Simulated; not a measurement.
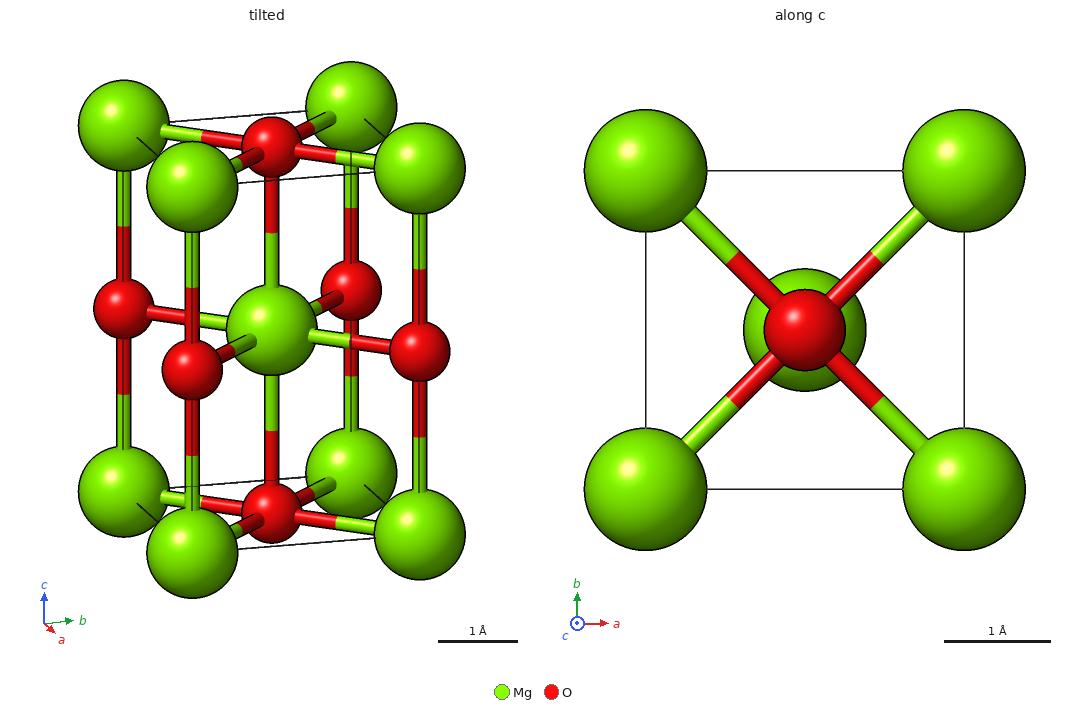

The crystal in a ball-and-stick representation, seen slightly off an axis and along the c axis. Lines trace the edges of the conventional unit cell.

MgO, space group I4/mmm (No. 139), a = 3.02 Å, b = 3.02 Å, c = 4.83 Å, α = 90.00°, β = 90.00°, γ = 90.00°.

The calculation: unnamed code, DFT PBEsol, scalar-relativistic, plane waves, PAW, with a kinetic-energy cutoff of 420 eV, k-points about 0.25 Å⁻¹ apart, Gaussian smearing of 0.05 eV, no spin polarisation.

Q: Is it conducting or gapped at this level?

A: An insulator at this level, with a gap of 3.07 eV on the k-mesh (the true edges may lie between mesh points, so the gap can be somewhat smaller).

Q: What is the pressure at this volume?

A: The computed pressure is -15.5 GPa (stretched: it would shrink). The stress isn't hydrostatic: its largest component is 19.1 GPa in size.

Starting structure: a measured structure from the Crystallography Open Database. The cell was then strained or its atoms displaced on purpose. A calculation with the program used it as input.

At this level of theory the cell isn't at rest (stretched, at -16 GPa), so its distances can differ from those at equilibrium, the more so the softer the solid.

Run time: the PBEsol single point behind this (2 atoms in its input) took 1.3 s on one thread (processor not recorded). The program was a development build.
